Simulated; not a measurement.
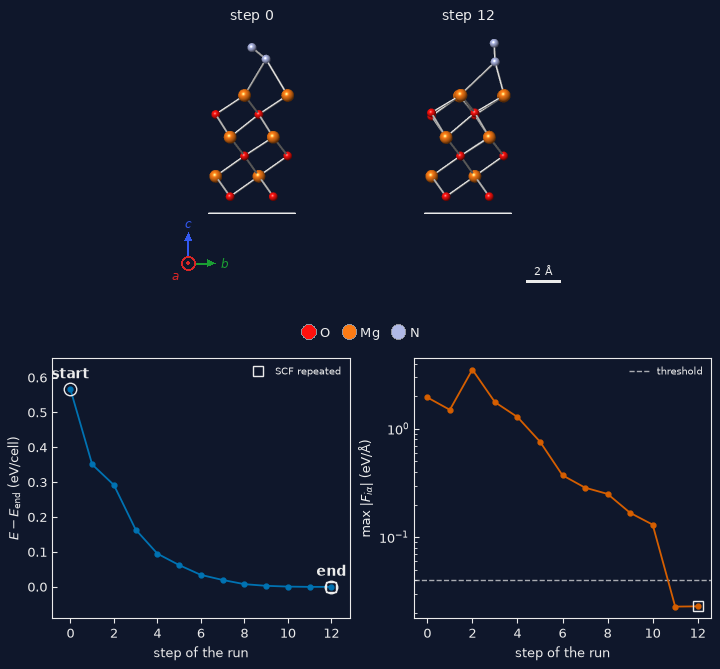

First and last geometry of a constrained relaxation of a slab of composition Mg6NO6 (cut from the Fm-3m phase), with the history of the run. Style: ball-and-stick. Shown: the cell of the calculation, outlined in the plane, without the vacuum (origin shifted), along the a axis.

Case: 1 N2 a cell, tilted, over a bridge Mg-Mg site. The slab is the (1 1 1) face of MgO with N2 on it. 12 atoms are held fixed.

Method: DFT PBE+D3(BJ), scalar-relativistic, plane waves, PAW.

Input
```yaml
crystal:
  lattice:
    - [5.9506164706, 0.0, 0.0]
    - [-2.9753082353, 5.1533850317, 0.0]
    - [0.0, 0.0, 24.7695225033]
  atoms:
    - { symbol: O, position: [0.1666666667, 0.3333333333, 0.3229775624] }
    - { symbol: O, position: [0.1666666667, 0.8333333333, 0.3229775624] }
    - { symbol: O, position: [0.6666666667, 0.3333333333, 0.3229775624] }
    - { symbol: O, position: [0.6666666667, 0.8333333333, 0.3229775624] }
    - { symbol: Mg, position: [0.3333333333, 0.1666666667, 0.3720162348] }
    - { symbol: Mg, position: [0.3333333333, 0.6666666667, 0.3720162348] }
    - { symbol: Mg, position: [0.8333333333, 0.1666666667, 0.3720162348] }
    - { symbol: Mg, position: [0.8333333333, 0.6666666667, 0.3720162348] }
    - { symbol: O, position: [0.5, 0.5, 0.4210549073] }
    - { symbol: O, position: [0.5, 0.0, 0.4210549073] }
    - { symbol: O, position: [0.0, 0.5, 0.4210549073] }
    - { symbol: O, position: [0.0, 0.0, 0.4210549073] }
    - { symbol: Mg, position: [0.6666666667, 0.3333333333, 0.4662589931] }
    - { symbol: Mg, position: [0.6666666667, 0.8333333333, 0.4662589931] }
    - { symbol: Mg, position: [0.1666666667, 0.3333333333, 0.4662589931] }
    - { symbol: Mg, position: [0.1666666667, 0.8333333333, 0.4662589931] }
    - { symbol: O, position: [0.8333333333, 0.6666666667, 0.5211464847] }
    - { symbol: O, position: [0.8333333333, 0.1666666667, 0.5211464847] }
    - { symbol: O, position: [0.3333333333, 0.6666666667, 0.5211464847] }
    - { symbol: O, position: [0.3333333333, 0.1666666667, 0.5211464847] }
    - { symbol: Mg, position: [0.0, 0.5, 0.5669636807] }
    - { symbol: Mg, position: [0.0, 0.0, 0.5669636807] }
    - { symbol: Mg, position: [0.5, 0.5, 0.5669636807] }
    - { symbol: Mg, position: [0.5, 0.0, 0.5669636807] }
    - { symbol: "N", position: [0.25, 0.75, 0.6541676225] }
    - { symbol: "N", position: [0.1885095139, 0.5864160468, 0.6822747449] }
basis:
  ecutwfc: 420
kpoints:
  mp_grid: { grid: [3, 3, 1] }
hamiltonian:
  xc: pbe
  dispersion: d3bj
scf:
  occupations: { method: gaussian, width: 0.05 }
output:
  forces: true
  eigenvalues: true
relax:
  adjacent_minimum: "off"
  f_tol: 0.04
  max_steps: 100
  constraints: [{ sites: [0, 1, 2, 3, 4, 5, 6, 7, 8, 9, 10, 11] }]
efield:
  axis: 3
  dipole_correction: true
  ramp_width: 0.04
```

Run as
```bash
dft run input.yaml --threads 4 --pin off --max-ram 10240MiB --backend cpu --events-out ev --progress --plain --runs-dir out
```

What do the curves and the structures tell?

It converged. The largest move is that of N26, 1.62 Å at 81° to the normal (+c side). By element the largest moves are N 1.62 Å, O 0.10 Å, Mg 0.09 Å. The cell stays as it was. Among the contacts that change: Mg21–N25 2.623 → 3.023 Å, Mg24–N25 2.623 → 2.265 Å, Mg13–O20 2.191 → 2.283 Å, Mg15–O19 2.191 → 2.260 Å. Among the angles between lasting bonds that change: O20–Mg24–N25 117.0° → 103.5°, O19–Mg24–N25 92.5° → 103.1°, Mg24–N25–N26 150.1° → 157.7°. Over 11 accepted moves (12 points after the start) the energy falls by 0.566 eV per cell of the calculation. The largest force component goes from 1.9 to 0.023 eV/Å. 1 step only repeated the SCF at the same geometry.

```tsv
step	E − E(0), meV/atom	largest force component, eV/Å	note
0	0.00	1.9487	
1	-8.28	1.4967	
2	-10.55	3.5163	
3	-15.47	1.7623	
4	-18.12	1.2844	
5	-19.38	0.7614	
6	-20.46	0.3727	
7	-21.02	0.2865	
8	-21.48	0.2508	
9	-21.67	0.1678	
10	-21.75	0.1307	
11	-21.78	0.0229	
12	-21.78	0.0231	same geometry, SCF repeated
```

Limits of the set-up: the periodic images lie only 6.0 Å apart, so the values are limited by the cell's size.

Cost: the PBE+D3(BJ) relaxation behind this (26 atoms in its input) took 4.4 min of wall time on 4 threads of Arm Neoverse V1, with a peak memory of 2 GiB. The host was shared, so the time is rough. The program was a development build.
